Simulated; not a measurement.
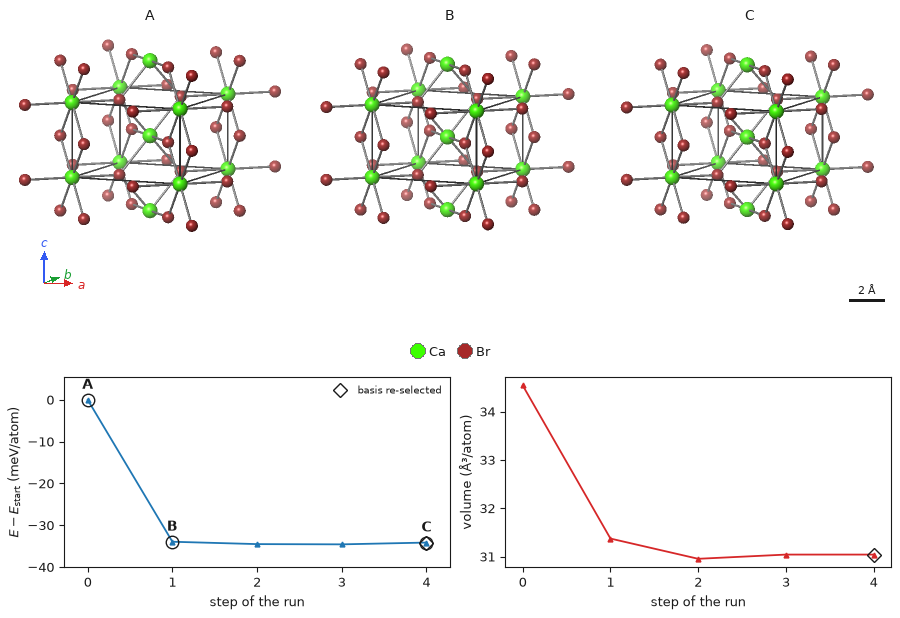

Frames of a relaxation of a crystal of CaBr₂ (built on the database structure type), marked on the history of the run. A ball-and-stick model of the cell of the calculation, seen slightly off an axis.

Computed with DFT, LDA, plane waves, PAW.

The input:
```yaml
crystal:
  lattice:
    - [6.8621877733, 0.0, 0.0]
    - [0.0, 6.8621877733, 0.0]
    - [0.0, 0.0, 4.4013021562]
  atoms:
    - { symbol: Ca, position: [0.0, 0.0, 0.0] }
    - { symbol: Ca, position: [0.5, 0.5, 0.5] }
    - { symbol: Br, position: [0.802947489, 0.197052511, 0.5] }
    - { symbol: Br, position: [0.697052511, 0.697052511, 0.0] }
    - { symbol: Br, position: [0.302947489, 0.302947489, 0.0] }
    - { symbol: Br, position: [0.197052511, 0.802947489, 0.5] }
kpoints:
  mp_grid: { grid: [4, 4, 6] }
hamiltonian:
  xc: lda
scf:
  occupations: { method: fermi_dirac, width: 0.02 }
relax:
  f_tol: 0.005
  cell: {}
```

Run as
```bash
dft run input.yaml --threads 4 --pin off --max-ram 5529MiB --backend cpu --events-out ev --progress --plain --runs-dir out
```

> Describe the path.

The largest moves relative to the cell, 0.014 Å, are those of Br3, Br4, Br5 and Br6. Br5 goes along [−1 −1 0]. Ca stays in place. The drawn cell changes as follows: a = b 6.862 → 6.623 Å (−3.5 %), c 4.401 → 4.247 Å (−3.5 %); the volume changes by −10.1 %. Among the contacts that change: Ca1–Br4 2.940 → 2.824 Å, Ca1–Br3 2.915 → 2.822 Å. The space group stays P4_2/mnm (No. 136). Over 3 accepted moves (4 points after the start) the energy falls by 34.1 meV per atom. Largest force component: 0.055 eV/Å at the start, 0.0002 eV/Å at the end. Pressure: −2.87 GPa at the start and 0.01 GPa at the end. At 1 point the geometry stayed and the basis and grid were re-selected for the new cell (energy shift of 0.4 meV per atom at most each time). Energy changes below include the shifts from bases selected anew. From step 0 to 1: volume −9.2 %, energy −33.9 meV per atom. From step 1 to 4: volume −1.1 %, energy −0.2 meV per atom.

Time and hardware: the LDA relaxation behind this (6 atoms in its input) took 9.5 s of wall time on 4 threads of Arm Neoverse V2, with a peak memory of 0.35 GiB. The host was shared, and the program was a development build.
